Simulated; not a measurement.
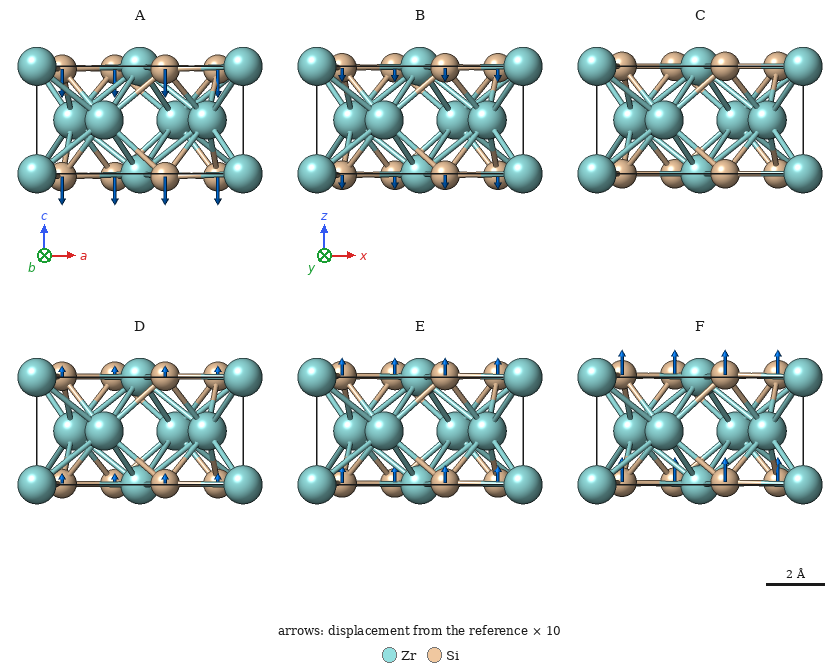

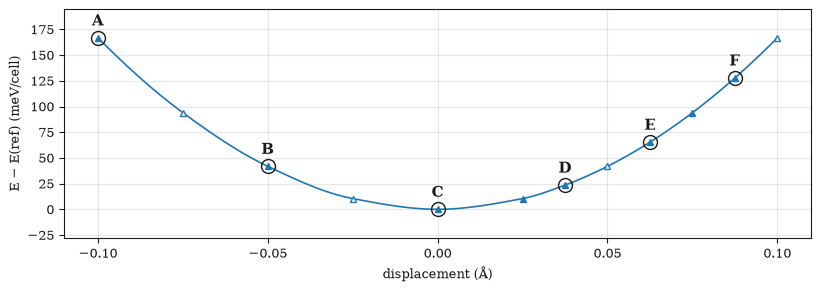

A scan of a crystal of Zr3Si2 (P4/mbm): the whole Si sublattice is shifted rigidly, along Cartesian [0 0 1], all else fixed. The lettered frames are marked on the plot. Hollow markers are points alike by symmetry, not computed again. Style: ball-and-stick. Shown: the cell of the calculation, along the b axis. Blue arrows: displacements from the reference.

Theory: DFT r2SCAN, scalar-relativistic, plane waves, PAW. (plane-wave cutoff 500 eV; k-point mesh 6 × 6 × 10; occupations gaussian; smearing width 0.15 eV; no spin polarisation). Energies (free energies at the smearing named) are counted from the relaxed crystal.

> Describe the profile.

The lowest computed point lies at the displacement 0.00 Å (0.0 meV/cell). The end points stand at 166.7 meV/cell (−0.10 Å) and 166.7 meV/cell (0.10 Å). A fit over the points gives a curvature at zero of about 33 eV/Å² per cell. The well is symmetric. The distortion takes the space group from P4/mbm to P4bm.

The computed points:

```csv
displacement (Å),E − E(ref) (meV/cell)
−0.1000,166.7
−0.0750,93.9
−0.0500,41.8
−0.0250,10.5
0.0000,0.0
0.0250,10.5
0.0375,23.5
0.0500,41.8
0.0625,65.3
0.0750,93.9
0.0875,127.8
0.1000,166.7
```

Points that are alike by symmetry were computed once.

Timing: 8 of the runs behind this (r2SCAN single point; inputs of 10 atoms) needed 30 to 81 s of wall time each (median 58 s), on 2 threads of Arm Neoverse V1 or virtual AMD Turin (Zen 5). Launch command: `dft run input.yaml --threads 2 --pin off --max-ram 5120MiB --backend cpu --events-out ev --progress --plain --runs-dir out`. The hosts were shared, so the times are rough. The program was a development build.
